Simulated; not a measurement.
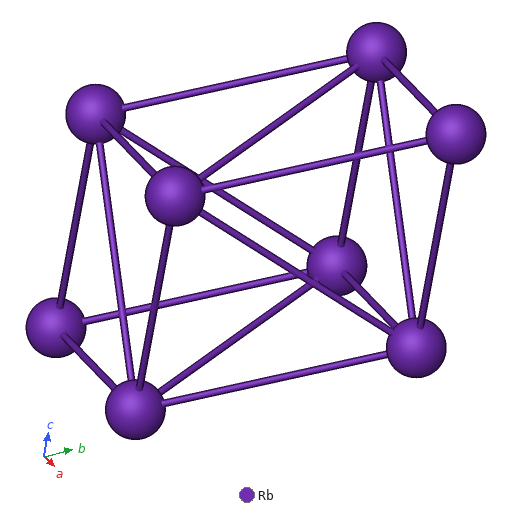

System: Rb, space group Fm-3m (No. 225). The picture shows the cell.

The given structure:
```
CELL_PARAMETERS angstrom
0.00000 3.63988 3.63988
3.63988 0.00000 3.63988
3.63988 3.63988 0.00000
ATOMIC_POSITIONS crystal
Rb 0.00000 0.00000 0.00000
```

Calculation: homogeneous strain of a crystal along one Voigt pattern with engineering shear, fractional coordinates fixed, by plane-wave density functional theory with PAW datasets, free energies less that of the undisturbed cell; scalar-relativistic. Level: PBEsol, no spin polarisation.

```
       setting                                                          value
   wave cutoff                                                         420 eV
        k mesh                                                       12×12×12
   occupations                                                       Gaussian
smearing width                                                        0.15 eV
       k shift                                         (0, 0, 0) (mesh steps)
         start                                                       as given
strain pattern  (1, 1, 0, 0, 0, 0) (xx yy zz yz xz xy with engineering shear)
```

Predict the energy change against strain. The strain takes the values −0.100, −0.050, 0.000, 0.025, 0.075.

The energy falls towards negative values, so the start isn't a stationary minimum along this path. The energy change is 2.52 meV/atom at strain −0.100 and 35.39 meV/atom at 0.075; the lowest computed point is at strain −0.050 (−8.17 meV/atom).

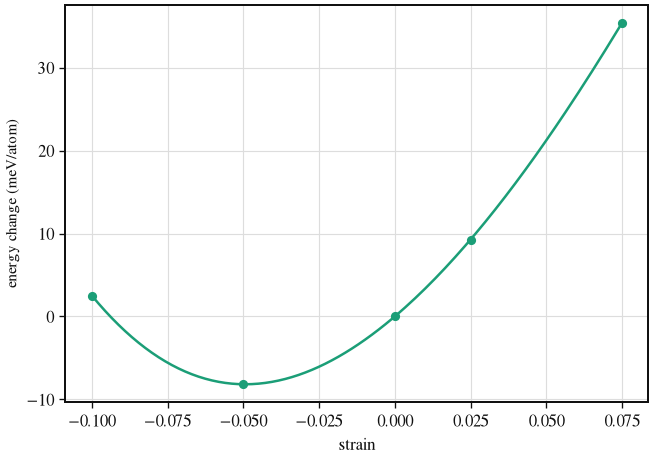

Caveats: reference crystal is not relaxed.

Timing: 5 of the runs behind this (PBEsol single point) took 3.2 to 7.6 s of wall time each (median 6.3 s), on one thread (processor not recorded). The program was a development build.
